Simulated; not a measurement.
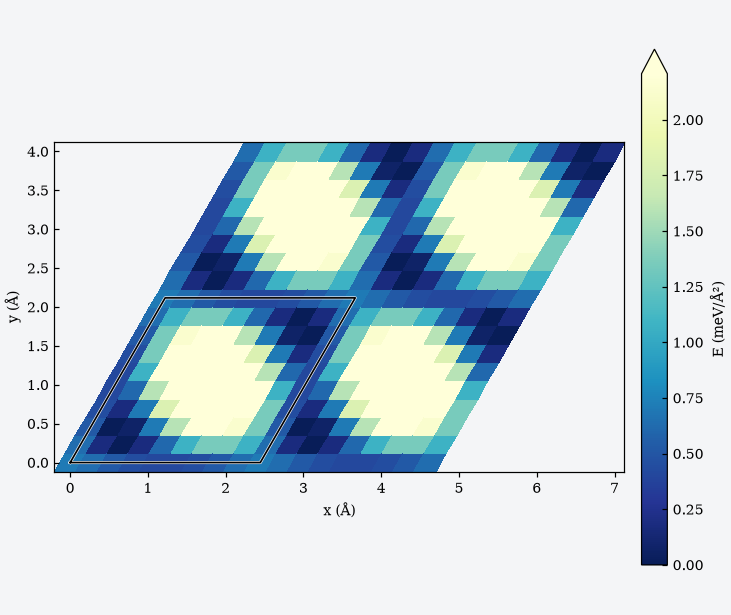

Energy landscape of C (Fmmm, No. 69; 8 atoms in the cell). Gamma surface: rigid slide across a plane, one fault a cell; the plane is (0 0 1) of the conventional cell. Places are given modulo a cell vector. The map is drawn in real space over the plane of the slide. Nothing is relaxed (rigid halves, spacing across the cut fixed). The scan uses a 9 × 9 grid; 26 points were computed and 55 follow by symmetry. Energies are in meV/Å², from the lowest grid point. All numbers below come from DFT LDA, scalar-relativistic, plane waves, PAW. Settings: cutoff 520 eV, k-mesh 15×15×3 in the order of the run's cell vectors, gaussian smearing 0.03 eV, no spin polarisation.

In the figure: one coloured cell a grid point, the outline of one cell of the 2 × 2 shown, one colour for all values above the top of the scale. 

Question: Summarise what can be read from the map.

Answer: The lowest grid point is at (1/9, 2/9) of the cell vectors. The same energy is found at (7/9, 8/9) of the cell vectors. The reference structure, at (0/9, 0/9) of the cell vectors, is a saddle of this map. The highest grid point, (4/9, 5/9) of the cell vectors, lies 4.33 meV/Å² above the lowest.

Time for the 26 points that were run: 9.3 min on 4 threads of Arm Neoverse N1, on a shared host.

PAW datasets: the set soft_1.
